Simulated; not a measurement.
Here is a crystal structure:

```xyz
8
Lattice="6.2138 0.0000 0.0000 0.0000 6.2138 0.0000 0.0000 0.0000 6.2138" Properties=species:S:1:pos:R:3 pbc="T T T"
Ga    0.0000    0.0000    0.0000
Sb    1.5535    1.5535    1.5535
Ga    0.0000    3.1069    3.1069
Sb    1.5535    4.6604    4.6604
Ga    3.1069    0.0000    3.1069
Sb    4.6604    1.5535    4.6604
Ga    3.1069    3.1069    0.0000
Sb    4.6604    4.6604    1.5535
```

Q: What crystal do these data define?

A: The material is GaSb. The structure has F-43m (No. 216) symmetry and a face-centred cubic lattice. In terms of structure types, this is zinc blende (sphalerite type). Cell content 4 Ga, 4 Sb; Z = 4. Around each Ga lie four Sb in a tetrahedral arrangement at 2.69 Å. Around each Sb lie four Ga in a tetrahedral arrangement at 2.69 Å. The bonds build a three-dimensional framework.

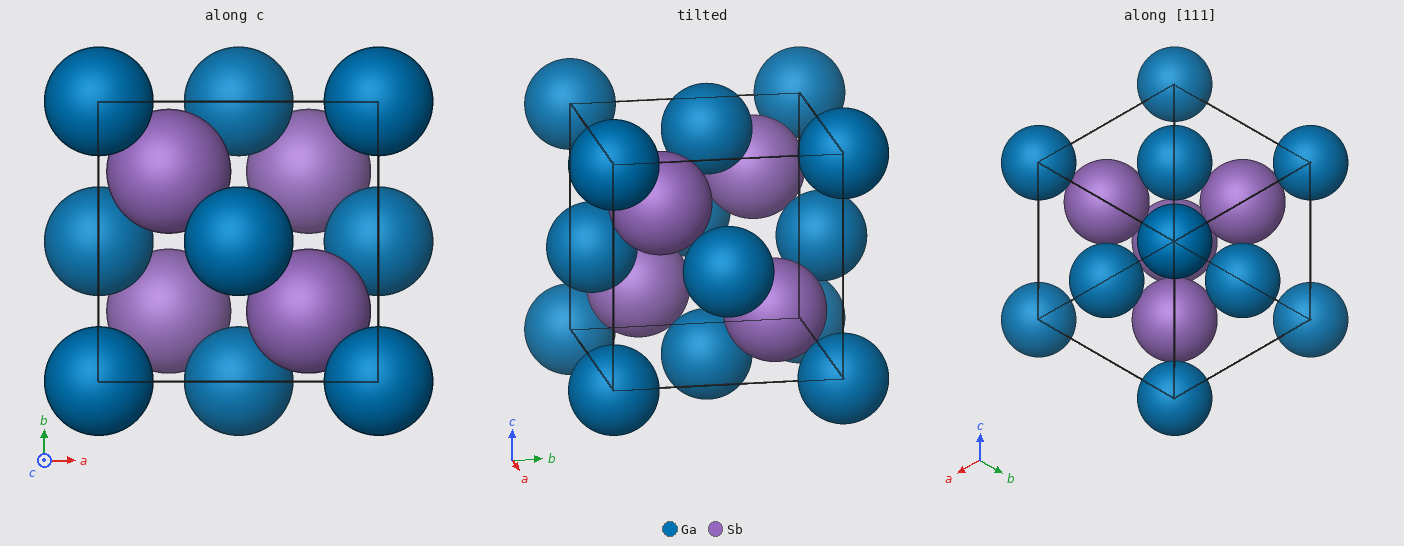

Space-filling model, viewed along the c axis, slightly off an axis and along [111]. Atoms at the boundary of the conventional unit cell (the box) are drawn once for each face, edge or corner they touch.

The structure was taken from a structure based on an entry of the Crystallography Open Database. Earlier steps of the study may have refined or changed the cell and positions. The program was used for an electronic-structure calculation on it.

A run of the PBE single point behind this (6 atoms in its input) needed 30 s on 2 threads of Arm Neoverse V1, with a peak memory of 0.69 GiB. Launch command: `dft run input.yaml --threads 2 --pin off --max-ram 5120MiB --backend cpu --events-out ev --progress --plain --runs-dir out`. The host was shared, and the program was a development build.
